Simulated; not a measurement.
Given this structure:

```yaml
crystal:
  lattice:
    - [4.49678, 0.00000, 0.00000]
    - [0.00000, 4.49678, 0.00000]
    - [0.00000, 0.00000, 4.49678]
  atoms:
    - { symbol: Si, position: [0.86010, 0.86010, 0.86010] }
    - { symbol: Si, position: [0.63990, 0.13990, 0.36010] }
    - { symbol: Si, position: [0.36010, 0.63990, 0.13990] }
    - { symbol: Si, position: [0.13990, 0.36010, 0.63990] }
    - { symbol: Ni, position: [0.14700, 0.14700, 0.14700] }
    - { symbol: Ni, position: [0.35300, 0.85300, 0.64700] }
    - { symbol: Ni, position: [0.64700, 0.35300, 0.85300] }
    - { symbol: Ni, position: [0.85300, 0.64700, 0.35300] }
```

**What does this file describe?**

The material is SiNi. The structure has P2_13 (No. 198) symmetry and a primitive cubic lattice. Cell content: 4 Si, 4 Ni, that is 4 formula units. Each Si atom is coordinated by seven Ni at 2.23 to 2.47 Å. Around each Ni lie seven Si at 2.23 to 2.47 Å. The bonds build a three-dimensional framework.

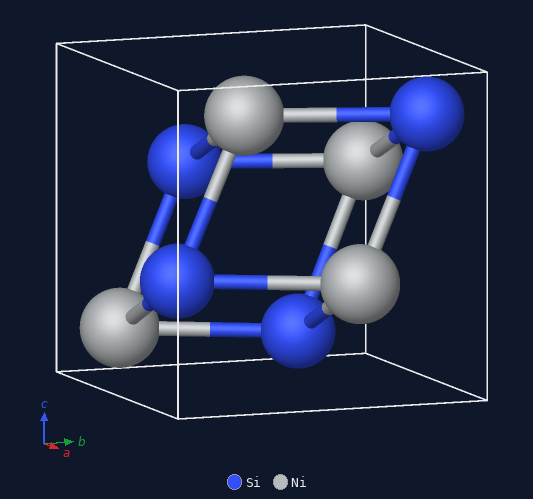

Ball-and-stick model, viewed slightly off an axis. One conventional unit cell is outlined, and atoms on its boundary appear in each equivalent place.

The structure was taken from a structure as deposited in the Crystallography Open Database. Earlier steps of the study may have refined or changed the cell and positions. It was the input of a calculation with the program.

At this level of theory the cell isn't at rest (force components up to 0.7 eV/Å), so its distances can differ from those at equilibrium, the more so the softer the solid.

Run time: a run of the PBEsol single point behind this (8 atoms in its input) took 4.4 s (wall time) on 2 threads of Intel Xeon 6975P-C (Granite Rapids), with a peak memory of 0.44 GiB. Command: `dft run input.yaml --threads 2 --pin off --max-ram 5120MiB --backend cpu --events-out ev --progress --plain --runs-dir out`. The host was shared, so the time is rough. The program was a development build.
